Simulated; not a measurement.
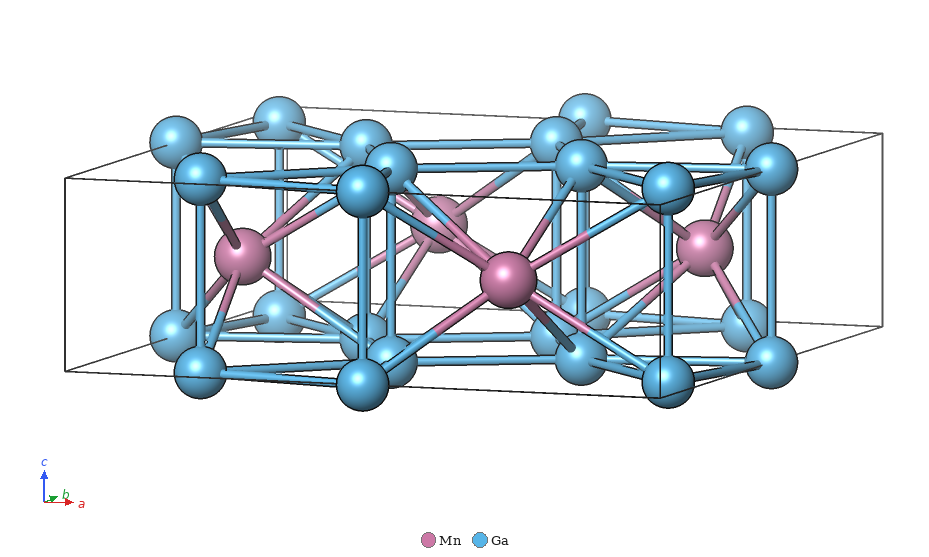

Figure: ball-and-stick view slightly off an axis. The conventional unit cell is drawn as a box.

Bond cut-offs: Ga–Ga up to 2.83 Å, Ga–Mn up to 2.83 Å, Mn–Mn up to 2.83 Å (cut-off distances).

What composition does the cell have?

Mn$_{2}$Ga$_{5}$. The cell holds 4 Mn, 10 Ga, counting shared atoms by their share.

State the lattice type.

Primitive tetragonal.

Determine the space group.

P4/mbm (No. 127), with Mn on 4h, Ga on 2d and Ga on 8i.

What extended units do the bonds make?

The bonds build a three-dimensional framework.

It goes back to a structure based on an entry of the Crystallography Open Database. It was relaxed at fixed volume with DFT PBEsol, scalar-relativistic, plane waves, PAW.

At this level of theory the run's own cell isn't at rest (compressed, at 14 GPa), so its distances can differ from those at equilibrium, the more so the softer the solid.

Timing: the PBEsol fixed-volume relaxation behind this (14 atoms in its input) took 95 s on 4 threads of AMD EPYC 9R45 (Zen 5), with a peak memory of 2 GiB. The host was shared with other jobs. The program was a development build.
